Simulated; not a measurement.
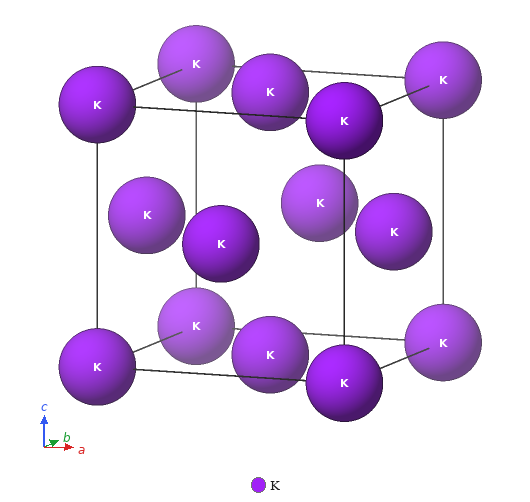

Structure drawing (spheres-only), viewed slightly off an axis. The conventional unit cell is outlined; an atom on or near a face, edge or corner is repeated at each equivalent position.

K, space group Fm-3m (No. 225), a = 6.57 Å, b = 6.57 Å, c = 6.57 Å, α = 90.00°, β = 90.00°, γ = 90.00°.

Run with DFT PBEsol, scalar-relativistic, plane waves, PAW and these settings: a 420 eV plane-wave basis, k-points about 0.14 Å⁻¹ apart, Gaussian smearing of 0.1 eV, no spin polarisation.

Question: What does the calculation say: metal or gapped?

Answer: No gap: in this calculation bands cross the Fermi level.

Question: What is the pressure at this volume?

Answer: The computed pressure is 0.0 GPa, close to zero.

The structure comes from a structure listed in the Materials Project. The cell was then strained or its atoms displaced on purpose. It was run through an electronic-structure code as a DFT input.

The PBEsol single point behind this took 1.2 s (wall time) on one thread (processor not recorded). The program was a development build.
